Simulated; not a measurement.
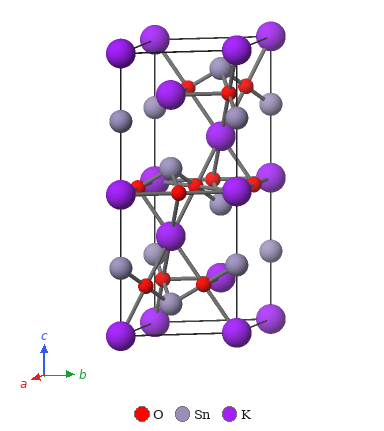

The figure gives a ball-and-stick picture of the atoms, viewed slightly off an axis. The conventional unit cell is drawn as a box.

Bonding distances used: K–O up to 3.50 Å, O–Sn up to 2.55 Å (cut-off distances).

The composition is K₂Sn₂O₃.

Question: How is O coordinated?

Answer: Four K and two Sn in a distorted octahedral arrangement.

Question: What does the coordination shell of K look like?

Answer: Six O.

Question: What kind of network do the bonds form?

Answer: With all bonds counted the structure is a three-dimensional framework. Leaving out the bonds to K, what remains is Sn2O3 layers parallel to (001).

The model was built from a structure as deposited in the Crystallography Open Database. Earlier steps of the study may have refined or changed the cell and positions. A calculation with the program used it as input.

The run behind this (7 atoms in its input) took 11 s of wall time on 2 threads of Intel Xeon 6975P-C (Granite Rapids), with a peak memory of 0.93 GiB. The host was shared, and the program was a development build.
